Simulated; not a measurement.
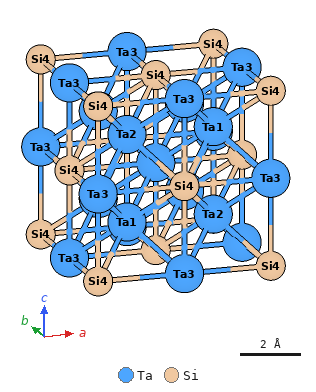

This is the input geometry for a relaxation of solid Ta3Si (a generated structure, set up in Fm-3m) (coarse preliminary run). The picture is a ball-and-stick view of the conventional cell (4 times the calculation's cell), seen slightly off an axis. Lengths and directions refer to the drawn axes.

Case: Ru → Si on all its sites, cell and atoms relaxed.

Method: DFT PBEsol, scalar-relativistic, plane waves, PAW.

The input:
```yaml
crystal:
  lattice:
    - [0.0, 3.0772060232, 3.0772060232]
    - [3.0772060232, 0.0, 3.0772060232]
    - [3.0772060232, 3.0772060232, 0.0]
  atoms:
    - { symbol: Ta, position: [0.25, 0.25, 0.25] }
    - { symbol: Ta, position: [0.75, 0.75, 0.75] }
    - { symbol: Ta, position: [0.5, 0.5, 0.5] }
    - { symbol: Si, position: [0.0, 0.0, 0.0] }
basis:
  ecutwfc: 420
kpoints:
  mp_grid: { grid: [6, 6, 6] }
hamiltonian:
  xc: pbesol
scf:
  occupations: { method: gaussian, width: 0.1 }
output:
  forces: true
  stress: true
  eigenvalues: true
relax:
  adjacent_minimum: "off"
  f_tol: 0.05
  max_steps: 60
  cell: { stress_tol: 0.5 }
```

Run as
```bash
dft run input.yaml --threads 1 --pin off --max-ram 2560MiB --backend cpu --events-out ev --progress --plain --runs-dir out
```

What does the optimiser find from here?

Answer. Over 3 accepted moves (4 points after the start) the energy falls by 150 meV per atom. All forces vanish by symmetry, so only the cell relaxes. Pressure: 29.86 GPa at the start and 0.10 GPa at the end. At 1 point the geometry stayed and the basis and grid were re-selected for the new cell (energy shift of 1.1 meV per atom at most each time). The atoms keep their places relative to the cell (all moves are under 0.005 Å). Cell: a = b = c 6.154 → 6.394 Å (+3.9 %). Volume +12.1 %. Some distances before and after: Ta1–Ta2 3.077 → 3.197 Å, Ta3–Si4 3.077 → 3.197 Å, Ta1–Si4 2.665 → 2.768 Å, Ta1–Ta3 2.665 → 2.768 Å. The space group stays Fm-3m (No. 225). Cost: 8.4 s on 1 thread of Intel(R) Xeon(R) Processor @ 2.70GHz, with other jobs on the host, peak memory 0.37 GiB.

After the run, drawn alike:

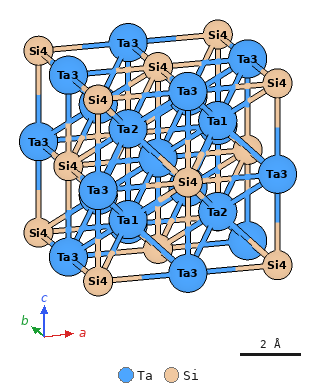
